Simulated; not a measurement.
System: TaRu (space group Cmmm).

Method: plane-wave DFT, no spin polarisation; energies at scaled volumes of the given cell, shape and fractions fixed, counted from the fit's minimum, third-order Birch-Murnaghan fit. All runs: no spin polarisation.

k mesh 10×10×7; occupations Fermi–Dirac; smearing width 0.05 eV; potentials built-in PAW.

Settings that differ: LDA: density cutoff 1680 eV, wave cutoff 420 eV; PBEsol: density cutoff 1680 eV, wave cutoff 420 eV; r2SCAN: density cutoff 2000 eV, wave cutoff 500 eV.

Predict the energy against volume, with one curve for each functional. The cases: LDA; PBEsol; r2SCAN.

The fitted equilibrium volumes, smallest first, are LDA 15.229, PBEsol 15.554, r2SCAN 15.789 Å³/atom. The fitted bulk moduli, smallest first, are r2SCAN 257.6, PBEsol 263.3, LDA 278.1 GPa.

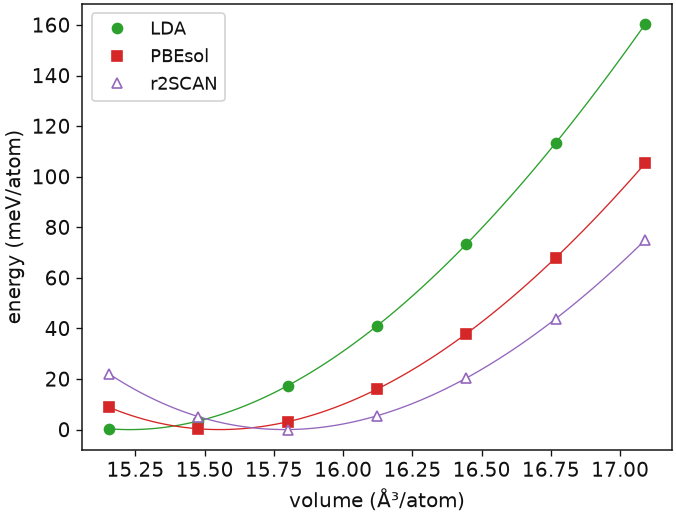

Note: the atomic fractions, and in a volume scan the shape, are frozen while scaling, which makes layered, chain and framework solids too stiff.

Cost: 24 timed runs behind this (inputs of 2 atoms) took 3.1 s to 2.3 min of wall time each (median 12 s), on 1 to 2 threads of Intel Xeon at 2.3 GHz or Intel Xeon at 2.5 GHz (Skylake/Cascade Lake). The hosts were shared with other jobs. The program was a development build.
